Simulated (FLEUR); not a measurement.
# Energy of TbSe along an even scaling of the cell

System: TbSe (Fm-3m, 2 atoms in the cell).
Method: Kohn-Sham DFT of a periodic cell, PBE, all-electron, spin-polarised (FLEUR MaX-R8.1 (later development tree)).

The 7 runs differ only in the geometry, by an even scaling of the cell at fixed fractional positions. The structure derives from an entry of the Crystallography Open Database.

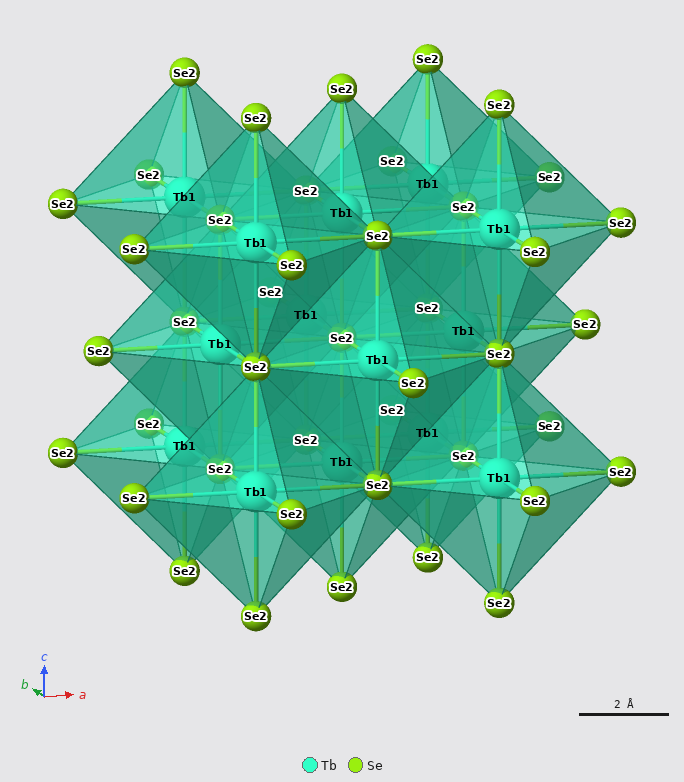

Figure 1. The structure of run 4 (polyhedral view of the cell 4 times as large as that of the calculation, set on its symmetry axes, seen slightly off an axis; polyhedra are completed across the faces of the cell; atoms are numbered from 1 in the order of the input).

### Input of run 4
```
<?xml version="1.0" encoding="UTF-8" standalone="no"?>
<fleurInput fleurInputVersion="0.39">
   <comment>
      TbSe                                                                                                
   </comment>
   <calculationSetup>
      <cutoffs Kmax="4.38" Gmax="13.6" GmaxXC="13.6" numbands="0"/>
      <scfLoop itmax="60" minDistance="0.00001" maxIterBroyd="15" imix="Anderson" alpha="0.05" precondParam="0.0" spinf="2.0" sdNocoIR="T"/>
      <coreElectrons ctail="T" frcor="F" kcrel="0" coretail_lmax="0"/>
      <xcFunctional name="pbe" relativisticCorrections="F"/>
      <magnetism jspins="2"/>
      <soc l_soc="F" theta="0.0" phi="0.0" spav="F"/>
      <expertModes spex="0" secvar="F"/>
      <geometryOptimization l_f="T" forcealpha="1.0" forcemix="BFGS" epsdisp="0.0005" epsforce="0.0002"/>
      <ldaU l_linMix="F" mixParam="0.05" spinf="1.0"/>
   </calculationSetup>
   <cell>
      <bzIntegration valenceElectrons="35.0" mode="hist" fermiSmearingEnergy="0.00183747">
         <kPointListSelection listName="default-1"/>
         <!-- k-points included here -->
         <xi:include xmlns:xi="http://www.w3.org/2001/XInclude" href="kpts.xml"> </xi:include>
      </bzIntegration>
      <!-- symmetry operations included here -->
      <xi:include xmlns:xi="http://www.w3.org/2001/XInclude" href="sym.xml"> </xi:include>
      <bulkLattice scale="1.0">
         <bravaisMatrix>
            <row-1>    0.0000000000000000     5.4244588406642995     5.4244588406642995</row-1>
            <row-2>    5.4244588406642995     0.0000000000000000     5.4244588406642995</row-2>
            <row-3>    5.4244588406642995     5.4244588406642995     0.0000000000000000</row-3>
         </bravaisMatrix>
      </bulkLattice>
   </cell>
   <atomSpecies>
      <species name="Terbium (T6.001" element="Tb" atomicNumber="65">
         <mtSphere radius="2.63" gridPoints="879" logIncrement="0.015"/>
         <atomicCutoffs lmax="11" lnonsphr="8"/>
         <electronConfig flipSpins="F">
            <coreConfig>(1s1/2) (2s1/2) (2p1/2) (2p3/2) (3s1/2) (3p1/2) (3p3/2) (4s1/2) (3d3/2) (3d5/2) (4p1/2) (4p3/2) (4d3/2) (4d5/2)</coreConfig>
            <valenceConfig>(5s1/2) (5p1/2) (5p3/2) (6s1/2) (4f5/2) (4f7/2)</valenceConfig>
            <stateOccupation state="(4f5/2)" spinUp="3.0" spinDown="0.8571428571429"/>
            <stateOccupation state="(4f7/2)" spinUp="4.0" spinDown="1.1428571428571"/>
         </electronConfig>
         <energyParameters s="6" p="5" d="5" f="4"/>
         <lo type="SCLO" l="0" n="5" eDeriv="0"/>
         <lo type="HELO" l="1" n="6" eDeriv="0"/>
         <lo type="HELO" l="1" n="6" eDeriv="1"/>
         <lo type="SCLO" l="2" n="5" eDeriv="2"/>
         <lo type="SCLO" l="3" n="4" eDeriv="2"/>
      </species>
      <species name="Selenium (Se)" element="Se" atomicNumber="34">
         <mtSphere radius="2.24" gridPoints="763" logIncrement="0.016"/>
         <atomicCutoffs lmax="9" lnonsphr="7"/>
         <electronConfig flipSpins="F">
            <coreConfig>(1s1/2) (2s1/2) (2p1/2) (2p3/2) (3s1/2) (3p1/2) (3p3/2)</coreConfig>
            <valenceConfig>(3d3/2) (3d5/2) (4s1/2) (4p1/2) (4p3/2)</valenceConfig>
            <stateOccupation state="(4p1/2)" spinUp="0.666667" spinDown="0.666667"/>
            <stateOccupation state="(4p3/2)" spinUp="1.333333" spinDown="1.333333"/>
         </electronConfig>
         <energyParameters s="4" p="4" d="4" f="4"/>
         <lo type="SCLO" l="2" n="3" eDeriv="0"/>
         <lo type="SCLO" l="0" n="4" eDeriv="2"/>
         <lo type="SCLO" l="1" n="4" eDeriv="2"/>
         <lo type="SCLO" l="3" n="4" eDeriv="2"/>
      </species>
   </atomSpecies>
   <atomGroups>
      <atomGroup species="Terbium (T6.001">
         <relPos label="                   1">.0000000000 .0000000000 .0000000000</relPos>
         <force calculate="T" relaxXYZ="TTT"/>
      </atomGroup>
      <atomGroup species="Selenium (Se)">
         <relPos label="                   2">1.000/2.000 1.000/2.000 1.000/2.000</relPos>
         <force calculate="T" relaxXYZ="TTT"/>
      </atomGroup>
   </atomGroups>
   <output dos="F" band="F" slice="F">
      <checks vchk="F" cdinf="F"/>
      <bandDOS minEnergy="-.5*Htr" maxEnergy="0.5*Htr" sigma="0.015" storeEVData="T"/>
      <vacuumDOS vacdos="F" integ="F" star="F" nstars="0" locx1="0.0" locy1="0.0" locx2="0.0" locy2="0.0" nstm="0" tworkf="0.0"/>
      <unfoldingBand unfoldBand="F" supercellX="1" supercellY="1" supercellZ="1"/>
      <plotting iplot="0" polar="F">
         <plot TwoD="T" vec1="  1.0  0.0  0.0" vec2="  0.0  1.0  0.0" vec3="  0.0  0.0  1.0" zero="  0.0  0.0  0.0" file="plot"/>
      </plotting>
      <chargeDensitySlicing numkpt="0" minEigenval="0.0" maxEigenval="0.0" nnne="0" pallst="F"/>
      <specialOutput eonly="F"/>
      <moessbauerParams electricFieldGradient="T" isomerShift="T" coreHyperfine="T" valenceHyperfine="T"/>
      <magneticCircularDichroism mcd="F" energyLo="-10.0" energyUp="0.0"/>
   </output>
  <!-- We include the file relax.xml here to enable relaxations (see documentation) -->
  <xi:include xmlns:xi="http://www.w3.org/2001/XInclude" href="relax.xml"> <xi:fallback/> </xi:include>
</fleurInput>
```

Command:
```bash
inpgen -f crystal.txt -profile fastHighL; fleur_MPI
```

Run 5 has the same physical settings and fractional positions; its lattice vectors (Å) are:
```
   0.000000    2.889510    2.889510
   2.889510    0.000000    2.889510
   2.889510    2.889510    0.000000
```

### Results, with one run withheld

```tsv
run	volume per atom (Å³)	free energy per atom, from the lowest run given (meV)
1	22.233	59.77
2	22.706	37.59
3	23.179	21.01
4	23.652	9.60
5	24.125	?
6	24.598	0.00
7	25.071	0.92
```

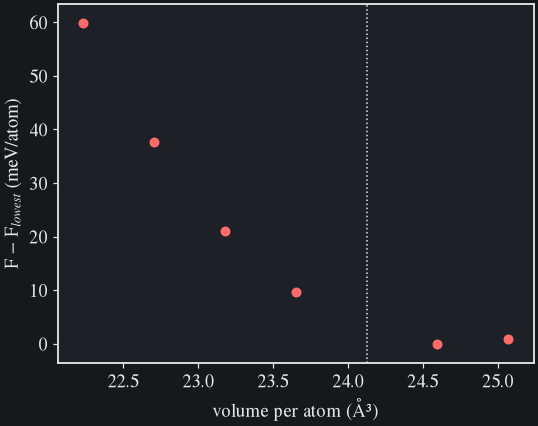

Figure 2. Free energy per atom of the runs given; the dotted line marks run 5.

Estimate the energy of run 5 from the others.

A cubic polynomial in V^(−2/3) (the Birch–Murnaghan form), fitted to the 6 runs given, misses them by at most 0.03 meV per atom. With x = V^(−2/3) − 0.12175 Å⁻², it reads F = 11.887 + 6232.5 x + 8.1728e+05 x² + 1.9959e+06 x³ (meV per atom). At run 5 it gives 2.74 meV per atom, and the run itself gives 2.75. The fit has its minimum at 24.707 Å³ per atom, where V d²F/dV² gives 63.6 GPa: the bulk modulus at this level, since symmetry fixes the shape and the positions.

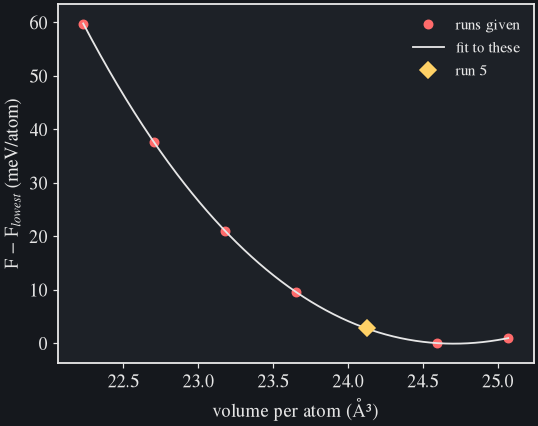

Figure 3. The fit and the withheld run.

### Output (run 5)
```
Welcome to FLEUR        (www.flapw.de)
      MaX-Release 8.1          (www.max-centre.eu)

 ========== k-point set info ==========
 Selected k-point list: default-1
 k-point list type: mesh
 8 x 8 x 8
 Number of k points: 29

 ------------Calculation Setup---------------------------
 Number of MPI-tasks      :            1
 Number of PE/node        :            1
 Number of OMP-threads    :            1
 Most efficient MPI parallelization for:
           1          29
 Additional eigenvalue parallelization possible
 Number of basis functions:          547
 Approximate size of matrices (H+S) per k-point:         0.004 GB
 --------------------------------------------------------

 Iteration:     1   Distance:      48.43527822 me/bohr^3

 Iteration:     2   Distance:      40.29108518 me/bohr^3

 Iteration:     3   Distance:      26.84888691 me/bohr^3

 Iteration:     4   Distance:      32.80573002 me/bohr^3

 Iteration:     5   Distance:      16.23807018 me/bohr^3

 Iteration:     6   Distance:      12.98054106 me/bohr^3

 Iteration:     7   Distance:       5.49583945 me/bohr^3

 Iteration:     8   Distance:       5.17307805 me/bohr^3

 Iteration:     9   Distance:       1.86665454 me/bohr^3

 Iteration:    10   Distance:       4.00945048 me/bohr^3

 Iteration:    11   Distance:       4.15808416 me/bohr^3

 Iteration:    12   Distance:       2.91313677 me/bohr^3

 Iteration:    13   Distance:       0.96922732 me/bohr^3

 Iteration:    14   Distance:       1.54138574 me/bohr^3

 Iteration:    15   Distance:       0.66404542 me/bohr^3

 Iteration:    16   Distance:       0.58633347 me/bohr^3

 Iteration:    17   Distance:       0.59658968 me/bohr^3

 Iteration:    18   Distance:       0.35000703 me/bohr^3

 Iteration:    19   Distance:       0.26067121 me/bohr^3

 Iteration:    20   Distance:       0.13989757 me/bohr^3

 Iteration:    21   Distance:       0.10338634 me/bohr^3

 Iteration:    22   Distance:       0.04647117 me/bohr^3

 Iteration:    23   Distance:       0.02642398 me/bohr^3

 Iteration:    24   Distance:       0.16931054 me/bohr^3

 Iteration:    25   Distance:       0.00284180 me/bohr^3

 Iteration:    26   Distance:       0.03099293 me/bohr^3

 Iteration:    27   Distance:       0.01121891 me/bohr^3

 Iteration:    28   Distance:       0.00329179 me/bohr^3

 Iteration:    29   Distance:       0.00078531 me/bohr^3

 Iteration:    30   Distance:       0.00066770 me/bohr^3

 Iteration:    31   Distance:       0.00063264 me/bohr^3

 Iteration:    32   Distance:       0.00063165 me/bohr^3

 Iteration:    33   Distance:       0.00014308 me/bohr^3

 Iteration:    34   Distance:       0.00005230 me/bohr^3

 Iteration:    35   Distance:       0.00004002 me/bohr^3

 Iteration:    36   Distance:       0.00000900 me/bohr^3

 ********************************************************************
 Run finished successfully
 Stop message:
   all done
 ********************************************************************
```

Wall times with 2 atoms in the input: PBE equation of state (6 runs), 3.3 to 3.8 min each; PBE single point, 6.1 min. They ran on one thread of Arm Neoverse V1. Each time covers all that its run computed. The hosts were shared with other jobs.
